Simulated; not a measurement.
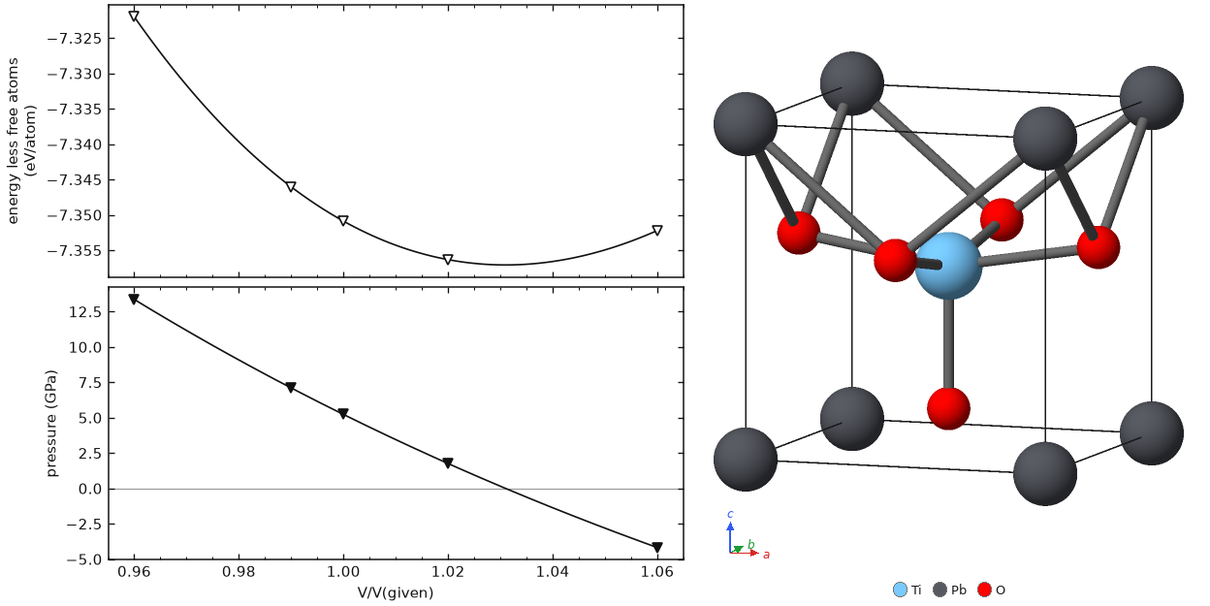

Figure. Energy less free atoms and pressure against V/V(given) for TiPbO₃, space group P4mm (No. 99). The conventional cell is drawn beside the plot.

V(given) is 12.62 Å³/atom.

A third-order Birch–Murnaghan fit gives V0 = 13.01 Å³/atom, B0 = 159 GPa and B′ = 4.6. The energy less free atoms is −7.3220 eV/atom at V/V(given) 0.96 and −7.3522 eV/atom at 1.06; the lowest computed point is at V/V(given) 1.02 (−7.3563 eV/atom). The pressure falls from 13.4 GPa at V/V(given) 0.96 to −4.2 GPa at 1.06, and changes sign near 1.03.

Computed with an electronic-structure code: periodic Kohn-Sham DFT of a crystal at fixed atoms, scaled to the stated factor times the given cell; pressure positive in compression, energy less spherical unpolarised free atoms. Level: PBE, no spin-orbit coupling.

method all-electron LAPW; relativity scalar; k mesh 9×9×8; occupations Fermi–Dirac; smearing width 0.03 eV; basis error target 0.5 (meV/atom); nucleus Gaussian.

The given structure:
```cif
data_structure
_symmetry_space_group_name_H-M 'P 1'
_symmetry_Int_Tables_number 1
_cell_length_a 3.8992
_cell_length_b 3.8992
_cell_length_c 4.1499
_cell_angle_alpha 90.000
_cell_angle_beta 90.000
_cell_angle_gamma 90.000
_cell_volume 63.09
loop_
_atom_site_label
_atom_site_type_symbol
_atom_site_fract_x
_atom_site_fract_y
_atom_site_fract_z
_atom_site_occupancy
Ti1 Ti 0.50000 0.50000 0.53820 1
Pb1 Pb 0.00000 0.00000 0.00000 1
O1 O 0.50000 0.50000 0.11300 1
O2 O 0.50000 0.00000 0.61500 1
O3 O 0.00000 0.50000 0.61500 1
```

Limits of the calculation: no spin-orbit coupling on heavy atoms; the atomic fractions, and in a volume scan the shape, are frozen while scaling, which makes layered, chain and framework solids too stiff.

One of the inputs:
```
crystal:
  lattice:
    - [3.8992, 0.0, 0.0]
    - [0.0, 3.8992, 0.0]
    - [0.0, 0.0, 4.1499]
  atoms:
    - { symbol: Ti, position: [0.5, 0.5, 0.5382] }
    - { symbol: Pb, position: [0.0, 0.0, 0.0] }
    - { symbol: O, position: [0.5, 0.5, 0.113] }
    - { symbol: O, position: [0.5, 0.0, 0.615] }
    - { symbol: O, position: [0.0, 0.5, 0.615] }
kpoints:
  mp_grid: { grid: [9, 9, 8] }
  band_path:
    path:
      - [0.0, 0.0, 0.0]
      - [0.0, 0.5, 0.0]
      - [0.5, 0.5, 0.0]
      - [0.0, 0.0, 0.0]
      - [0.0, 0.0, 0.5]
      - [0.0, 0.5, 0.5]
      - [0.5, 0.5, 0.5]
      - [0.0, 0.0, 0.5]
      - [0.0, 0.5, 0.0]
    npoints: 14
scf:
  occupations: { method: fermi_dirac, width: 0.03 }
hamiltonian:
  xc: pbe
  pseudopotentials: { kind: all_electron, lapw: { basis_error: 0.0005 } }
output:
  forces: true
  stress: true
  eigenvalues: true
  fatbands: true
  populations: true
  dos: { projected: true, de: 0.2, e_range: [-14, 8] }
```

Command:
```bash
dft run input.yaml --threads 2 --pin off --max-ram 8192MiB --backend cpu --events-out ev --progress --plain --runs-dir out
```

Timing: 5 timed runs behind this (inputs of 5 atoms) took 2.3 to 6.1 min of wall time each (median 2.7 min), on 2 threads of Arm Neoverse V1 or Intel Xeon Platinum 8488C (Sapphire Rapids). The hosts were shared, so the times are rough. The program was a development build.
